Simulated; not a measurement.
Start from this file.

```xyz
12
Lattice="4.0302 0.0000 0.0000 -2.0151 3.4903 0.0000 0.0000 0.0000 19.7367" Properties=species:S:1:pos:R:3 pbc="T T T"
Al    0.0000    0.0000    0.0053
Ga    0.0000    2.3269    3.2864
As    2.0151    1.1634    4.1183
As    0.0000    2.3269    0.8136
Al    2.0151    1.1634    6.5841
Ga    0.0000    0.0000    9.8653
As    0.0000    2.3269   10.6972
As    0.0000    0.0000    7.3925
Al    0.0000    2.3269   13.1630
Ga    2.0151    1.1634   16.4441
As    0.0000    0.0000   17.2761
As    2.0151    1.1634   13.9714
```

Interpret the file: composition, symmetry and coordination.

It has the composition AlGaAs₂. It is rhombohedral (trigonal R), space group R3m (No. 160). Atoms per cell: 12 (3 Al, 3 Ga, 6 As). The polyhedra are AlAs4 tetrahedra and GaAs4 tetrahedra; they share corners. Each Al atom is coordinated by four As in a tetrahedral arrangement at 2.46 Å. Around each Ga lie four As in a tetrahedral arrangement at 2.47 Å. As takes two kinds of site: 3a with three Ga and one Al in a tetrahedral arrangement (2.47 Å to Ga, 2.47 Å to Al); 3a with three Al and one Ga in a tetrahedral arrangement (2.46 Å to Al, 2.47 Å to Ga). The bonds build a three-dimensional framework.

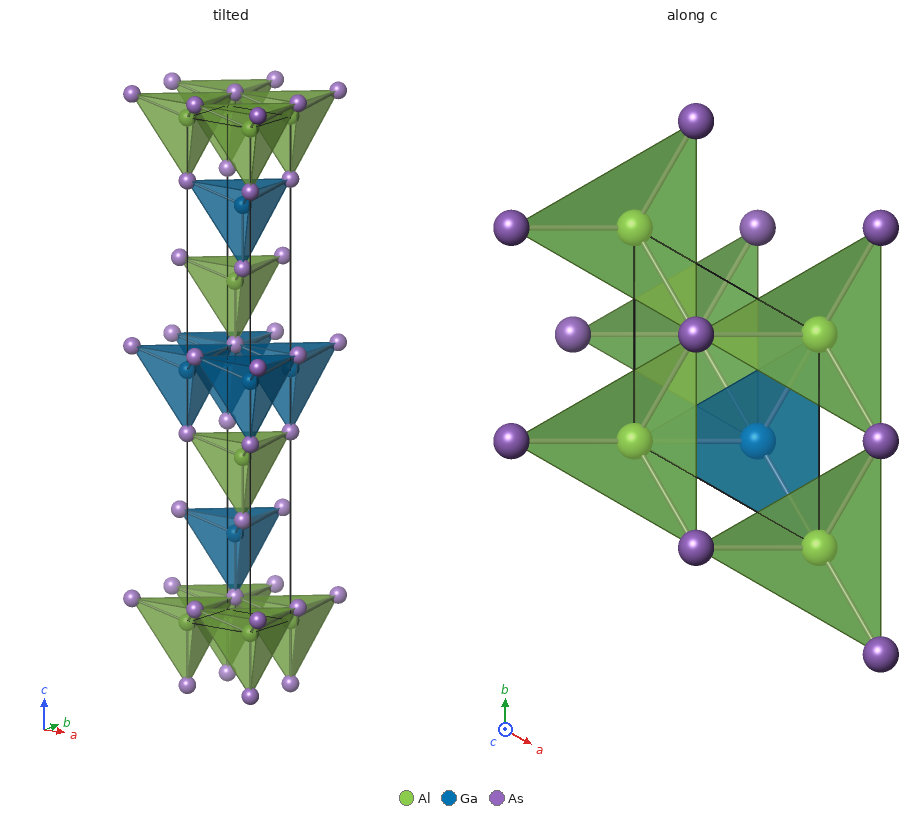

The image is a polyhedral drawing of a crystal, viewed slightly off an axis and along the c axis. Lines trace the edges of the conventional unit cell. Some atoms of the next cells are drawn as well. Colours: aluminium green, gallium blue, arsenic purple.

The structure was taken from a structure listed in the Materials Project. It was relaxed at fixed volume with DFT PBE, scalar-relativistic, plane waves, PAW.

Cost: the PBE fixed-volume relaxation behind this (4 atoms in its input) took 41 s (wall time) on 2 threads of Intel Xeon 6975P-C (Granite Rapids), with a peak memory of 0.73 GiB. The command was `dft run input.yaml --threads 2 --pin off --max-ram 7168MiB --backend cpu --events-out ev --progress --plain --runs-dir out`. The host was shared, so the time is rough. The program was a development build.
